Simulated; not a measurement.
## What a change does: single-point calculation on W

System: W (C2/m, 1 atom in the cell).
Method of run A: DFT, r2SCAN, plane waves, PAW, Ueff = 5 eV on W d, no spin polarisation.

The structure derives from an entry of the Crystallography Open Database. Text and figures count atoms from 1; the logs count them from 0 in places.

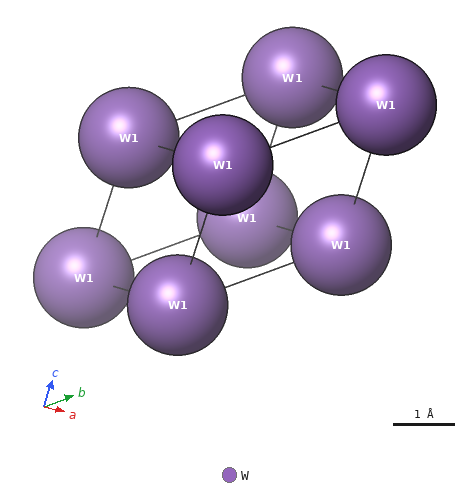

Figure 1. The structure as given in the input (spheres-only view of the reduced cell, seen at an oblique angle; atoms are numbered from 1 in the order of the input). An atom can appear more than once, as a periodic image.

### The input, run A
```yaml
crystal:
  lattice:
    - [2.91242582, -0.0021825299, -0.1484214885]
    - [-1.4581030364, 2.5255085416, 0.0]
    - [1.3412059386, 0.7743456097, 2.1239317152]
  atoms:
    - { symbol: W, position: [0.0, 0.0, 0.0] }
basis:
  ecutwfc: 500
kpoints:
  mp_grid: { grid: [12, 12, 15] }
hamiltonian:
  xc: r2scan
  hubbard: { sites: [{ species: W, l: d, u_eff: 5.0 }], double_counting: fll }
scf:
  occupations: { method: gaussian, width: 0.1 }
  algorithm: density_mixing
output:
  forces: true
  eigenvalues: true
  stress: true
```

Launched with:
```bash
dft run input.yaml --threads 2 --pin off --max-ram 5120MiB --backend cpu --events-out ev --progress --plain --runs-dir out
```

Hardware: 2 threads of Arm Neoverse V2, 24 GiB of memory available, shared host.

### Output, shortened to warnings, some set-up lines, iterations and results (run A)
```
Basis set: ecut = 500 eV, 419 PW (Γ), exchange–correlation on 96×96×80 points (64 copies of the dense FFT grid, shifted against one another)
Symmetry: 4 space group operations
k-points: 589 of 2160
Initial density: superposition of atomic densities (chi_scale 0.1, normalization cell)
[...]
SCF iter   1: F=—  HF=-10390.371355 eV  |F-HF|=—  |Δ(HF+E_count)|=         —  Δρ=6.04e-2  dr2=4.93e-1  dr2_τ=2.03e-2  ethr=3.10e-3  ⟨swp⟩=4.9  Hψ=35090  notcnv=0
SCF iter   2: F=—  HF=-10390.595782 eV  |F-HF|=—  |Δ(HF+E_count)|=   2.24e-1  Δρ=3.85e-2  dr2=1.66e-1  dr2_τ=1.24e-2  ethr=3.10e-3  ⟨swp⟩=2.0  Hψ=13375  notcnv=0  defer=22
SCF iter   3: F=—  HF=-10390.770121 eV  |F-HF|=—  |Δ(HF+E_count)|=   1.74e-1  Δρ=7.50e-3  dr2=3.41e-3  dr2_τ=9.15e-4  ethr=1.19e-3  ⟨swp⟩=2.9  Hψ=12067  notcnv=0  defer=27
SCF iter   4: F=—  HF=-10390.782049 eV  |F-HF|=—  |Δ(HF+E_count)|=   1.19e-2  Δρ=3.00e-3  dr2=6.39e-4  dr2_τ=2.05e-4  ethr=2.43e-5  ⟨swp⟩=2.6  Hψ=14309  notcnv=0  defer=26
SCF iter   5: F=—  HF=-10390.784644 eV  |F-HF|=—  |Δ(HF+E_count)|=   2.60e-3  Δρ=1.02e-3  dr2=6.48e-5  dr2_τ=1.07e-5  ethr=4.56e-6  ⟨swp⟩=2.1  Hψ=10108  notcnv=0  defer=26
SCF iter   6: F=—  HF=-10390.785164 eV  |F-HF|=—  |Δ(HF+E_count)|=   5.20e-4  Δρ=3.86e-4  dr2=1.22e-5  dr2_τ=9.79e-7  ethr=4.63e-7  ⟨swp⟩=2.0  Hψ=10219  notcnv=0  defer=26
SCF iter   7: F=—  HF=-10390.785218 eV  |F-HF|=—  |Δ(HF+E_count)|=   5.40e-5  Δρ=1.05e-4  dr2=8.17e-7  dr2_τ=1.53e-7  ethr=8.69e-8  ⟨swp⟩=2.0  Hψ=10104  notcnv=0  defer=26
SCF iter   8: F=—  HF=-10390.785220 eV  |F-HF|=—  |Δ(HF+E_count)|=   2.47e-6  Δρ=5.09e-5  dr2=1.95e-7  dr2_τ=2.53e-8  ethr=7.14e-10  ⟨swp⟩=6.3  Hψ=32670  notcnv=0
SCF iter   9: F=-10390.785221 eV  HF=-10390.785221 eV  |F-HF|=4.77e-8  |Δ(HF+E_count)|=   1.09e-6  Δρ=1.62e-5  dr2=1.70e-8  dr2_τ=2.13e-9  ethr=7.14e-10  ⟨swp⟩=6.0  Hψ=31594  …
SCF 1 converged in 9 iterations: F = -10390.785221 eV  dr2 = 1.70e-8
SCF converged after 9 iterations
Free energy (F): -10390.785221 eV
Harris-Foulkes:  -10390.785221 eV  (|F-HF|=4.77e-8)
Internal energy: -10390.782433 eV  (E = F + TS)
E sigma→0 (E₀):  -10390.783827 eV
Entropy (-TS):   -0.002788 eV (-2.788 meV/atom)
Fermi energy:    21.624211 eV
--- Per-component energies (eV) ---
  E_band       = -104.428621
  E_kinetic    = 450.851075
  E_local      = -624.973361  (includes V_loc(G=0)·N_el)
  E_nonlocal   = 1.426895
  E_hartree    = 224.240287
  E_xc         = -248.897365
  E_vxc        = -259.611459  (∫ρ·V_xc dr)
  E_hubbard    = 5.884044  (on-site DFT+U / exact-exchange correction)
  E_vhub       = -0.708540  (the Hubbard potential's part of the band-sum identity)
  E_paw        = -8593.254040  (= ΣΔE_a)
  E_vpaw       = -133.259468  (= ΣTr[D̂ρ^β])
  E_aug_tail   = -0.000044  (compensation charges beyond the density's cutoff)
  E_vtau       = 13.367097  (kinetic-family band-sum trace: ∫τ·v_τ [+ j·A + Jᵃ·Aᵃ] dr)
  E_ewald      = -1605.471975
  E_core_change = -0.587949  (= ΣΔE_core)
  E_smearing   = -0.002788  (= −TS)
  E_closure    = -0.000000  (closes the sum)
  Σ components = -10390.785221   (vs F -10390.785221, Δ=0.00e0)
--- Forces (eV/Å), atoms counted from 1 ---
  atom   1  W      0.00000000     0.00000000    -0.00000000
  max |Σ_I F_I| component: 1.23e-32 eV/Å
--- Stress (GPa, compression-positive) ---
        6.466751       0.110966       2.683780
        0.110966       6.338618       1.549481
        2.683791       1.549487       0.271139
  P = ⅓ Tr σ = 4.3588 GPa (43.588 kbar)
Occupation matrices written to [file]
```

The input of run B differs as follows (lines with − go, lines with + come):
```diff
-  hubbard: { sites: [{ species: W, l: d, u_eff: 5.0 }], double_counting: fll }
-  algorithm: density_mixing
```

What does this change do to the results?

The total energies belong to different models, so their difference says nothing on which is more stable or more accurate. The pressure goes from 4.36 to −0.07 GPa. The SCF takes 6 iterations against 9. On the same kind of shared host run B took about 0.56 times as long. The two runs start from different initial densities, which also moves the count.

### Output, shortened to warnings, some set-up lines, iterations and results (run B)
```
Basis set: ecut = 500 eV, 419 PW (Γ), exchange–correlation on 96×96×80 points (64 copies of the dense FFT grid, shifted against one another)
Symmetry: 4 space group operations
k-points: 589 of 2160
Initial density: superposition of atomic densities (neutral atoms: chi_scale 0, normalization atom), corrected by the library's trained network
[...]
SCF iter   1: F=—  HF=-10396.802267 eV  |F-HF|=—  |Δ(HF+E_count)|=         —  Δρ=9.56e-3  dr2=5.80e-3  dr2_τ=4.53e-2  ethr=1.77e-3  ⟨swp⟩=5.0  Hψ=38156  notcnv=0
SCF iter   2: F=—  HF=-10396.818670 eV  |F-HF|=—  |Δ(HF+E_count)|=   1.64e-2  Δρ=6.23e-3  dr2=2.24e-3  dr2_τ=1.99e-4  ethr=4.14e-5  ⟨swp⟩=2.2  Hψ=13235  notcnv=0
SCF iter   3: F=—  HF=-10396.819571 eV  |F-HF|=—  |Δ(HF+E_count)|=   9.01e-4  Δρ=6.05e-4  dr2=3.56e-5  dr2_τ=1.21e-5  ethr=1.60e-5  ⟨swp⟩=2.4  Hψ=9285  notcnv=0
SCF iter   4: F=—  HF=-10396.819575 eV  |F-HF|=—  |Δ(HF+E_count)|=   3.94e-6  Δρ=2.83e-4  dr2=3.65e-6  dr2_τ=1.66e-6  ethr=2.54e-7  ⟨swp⟩=2.8  Hψ=10037  notcnv=0
SCF iter   5: F=—  HF=-10396.819578 eV  |F-HF|=—  |Δ(HF+E_count)|=   2.50e-6  Δρ=5.46e-5  dr2=2.45e-7  dr2_τ=1.90e-7  ethr=2.60e-8  ⟨swp⟩=3.0  Hψ=11135  notcnv=0
SCF iter   6: F=-10396.819578 eV  HF=-10396.819578 eV  |F-HF|=7.49e-9  |Δ(HF+E_count)|=   1.33e-8  Δρ=1.33e-5  dr2=9.54e-9  dr2_τ=2.40e-9  ethr=7.14e-10  ⟨swp⟩=6.2  Hψ=31625  …
SCF 1 converged in 6 iterations: F = -10396.819578 eV  dr2 = 9.54e-9
SCF converged after 6 iterations
Free energy (F): -10396.819578 eV
Harris-Foulkes:  -10396.819578 eV  (|F-HF|=7.49e-9)
Internal energy: -10396.815554 eV  (E = F + TS)
E sigma→0 (E₀):  -10396.817566 eV
Entropy (-TS):   -0.004024 eV (-4.024 meV/atom)
Fermi energy:    21.522197 eV
--- Per-component energies (eV) ---
  E_band       = -104.205296
  E_kinetic    = 450.300007
  E_local      = -624.547345  (includes V_loc(G=0)·N_el)
  E_nonlocal   = 1.498566
  E_hartree    = 223.904325
  E_xc         = -248.727414
  E_vxc        = -259.516798  (∫ρ·V_xc dr)
  E_paw        = -8593.183725  (= ΣΔE_a)
  E_vpaw       = -133.187564  (= ΣTr[D̂ρ^β])
  E_aug_tail   = -0.000044  (compensation charges beyond the density's cutoff)
  E_vtau       = 13.439070  (kinetic-family band-sum trace: ∫τ·v_τ [+ j·A + Jᵃ·Aᵃ] dr)
  E_ewald      = -1605.471975
  E_core_change = -0.587949  (= ΣΔE_core)
  E_smearing   = -0.004024  (= −TS)
  E_closure    = 0.000000  (closes the sum)
  Σ components = -10396.819578   (vs F -10396.819578, Δ=0.00e0)
--- Forces (eV/Å), atoms counted from 1 ---
  atom   1  W      0.00000000     0.00000000     0.00000000
  max |Σ_I F_I| component: 0.00e0 eV/Å
--- Stress (GPa, compression-positive) ---
        1.630236       3.008436      -0.185300
        3.008436      -1.843606      -0.106983
       -0.185300      -0.106983      -0.000939
  P = ⅓ Tr σ = -0.0714 GPa (-0.714 kbar)
```

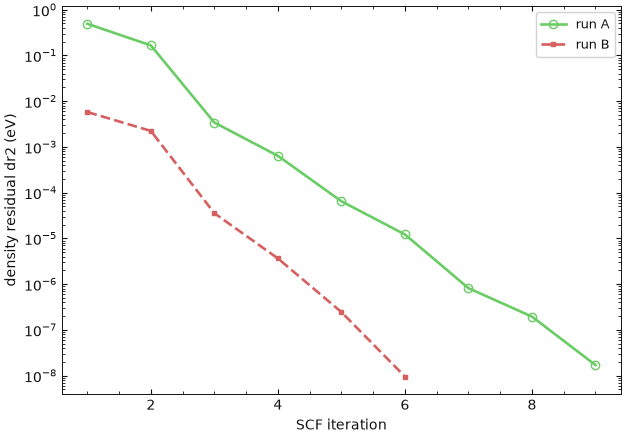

Figure 2. Convergence of the two runs: density residual dr2 against the SCF iteration. Run A takes 9 iterations in all, and run B takes 6.

### The two runs side by side

| quantity | run A | run B |
| --- | --- | --- |
| outcome | converged | converged |
| free energy per atom (eV) | −10390.7852 | −10396.8196 |
| energy per atom, smearing taken to zero (eV) | −10390.7838 | −10396.8176 |
| gap on the mesh (eV) | 0.00 | 0.00 |
| pressure (GPa) | 4.36 | −0.07 |
| largest force (eV/Å) | 0.000 | 0.000 |
| SCF iterations | 9 | 6 |
| irreducible k-points | 589 | 589 |
| plane waves at Γ | 419 | 419 |
| wall time (shared host) | 9.6 s | 5.3 s |

For both runs: Spin–orbit coupling is left out, which matters for W.
